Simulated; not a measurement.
System: PtRh.

```xyz
6
Lattice="2.7943 0.0000 0.0000 -1.3971 2.4199 0.0000 0.0000 0.0000 13.6921" Properties=species:S:1:pos:R:3 pbc="T T T"
Pt    0.0000    0.0000    0.0000
Pt    1.3971    0.8066    4.5640
Pt    0.0000    1.6133    9.1281
Rh    0.0000    1.6133    2.2821
Rh    0.0000    0.0000    6.8460
Rh    1.3971    0.8066   11.4100
```

Space group R-3m; a structure from a database of computed crystals, not necessarily the ambient phase; computed pressure about −9 GPa in this cell.

These are results of Kohn-Sham DFT of a periodic cell, PBE, built-in PAW, not measurements.

Question: Predict the valence pseudo-density and electron localisation function between the atoms.

Answer: Pt–Pt (2.79 Å): the density is about 0.36 e/Å³ at the midpoint; the ELF is about 0.30 at the midpoint: no localised pair shows between them.
Rh–Rh (2.79 Å): the density is about 0.29 e/Å³ at the midpoint; the ELF is about 0.25 at the midpoint: no shared electron pair shows on this line.

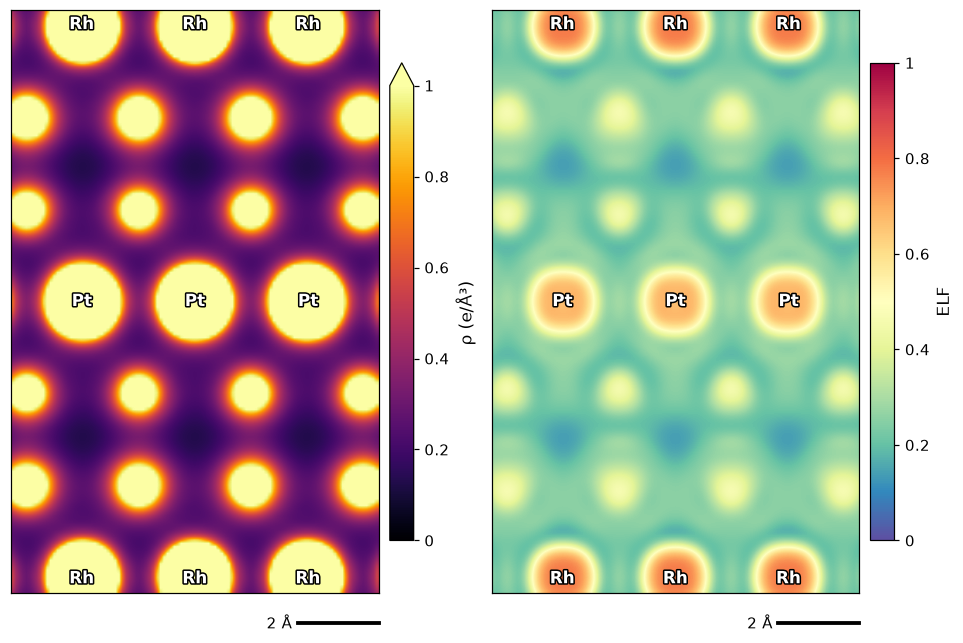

Computed valence pseudo-density and electron localisation function on the (010) plane of the conventional cell, in this order. Atoms just off the plane (Pt, 0.8 Å away and Rh, 0.8 Å away) can leave unmarked features too.

The PBE single point behind this (2 atoms in its input) took 3.5 s on 2 threads of Arm Neoverse V1, with a peak memory of 0.37 GiB. The command was `dft run input.yaml --threads 2 --pin off --max-ram 5120MiB --backend cpu --events-out ev --progress --plain --runs-dir out`. The host was shared, and the program was a development build.
